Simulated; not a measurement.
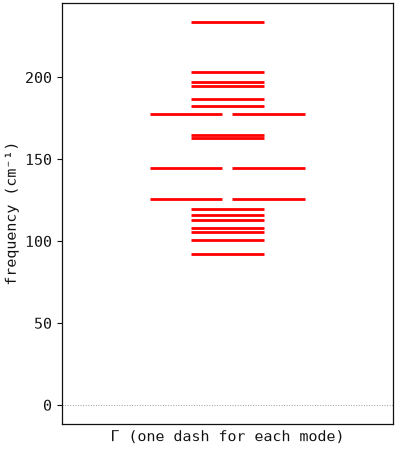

Plotted: zone-centre optical phonon frequencies (the three acoustic modes are left out).

Method: harmonic phonon frequencies at the zone centre with atoms at rest in the given cell, without the long-range term of polar modes, the three translations left out, imaginary frequencies are negative; plane waves with PAW datasets, Γ-centred k mesh. Level: LDA, no spin polarisation.

For which of these solids was it computed?
A. Al₆Ru, Cmcm (No. 63), 15.2 Å³/atom
B. Cu₃Sn, Pmmn (No. 59), 13.4 Å³/atom
C. Ti₈C₅, R-3m (No. 166), 11.8 Å³/atom

B, Cu₃Sn: modes from 91.9 to 233.4 cm⁻¹. The others give: Al₆Ru, modes from 15.3 to 454.2 cm⁻¹; Ti₈C₅, modes from 227.7 to 717.5 cm⁻¹.

For Al₆Ru, limits of the calculation: metal sensitive to the k mesh.

For Cu₃Sn, limits of the calculation: metal sensitive to the k mesh.

For Ti₈C₅, limits of the calculation: bands taken in; metal sensitive to the k mesh.

Run times: 3 timed runs behind this (LDA phonon) needed 15 to 22 min of wall time each, on 4 threads of Intel Xeon at 2.5 GHz (Skylake/Cascade Lake). The hosts were shared with other jobs. The program was a development build.
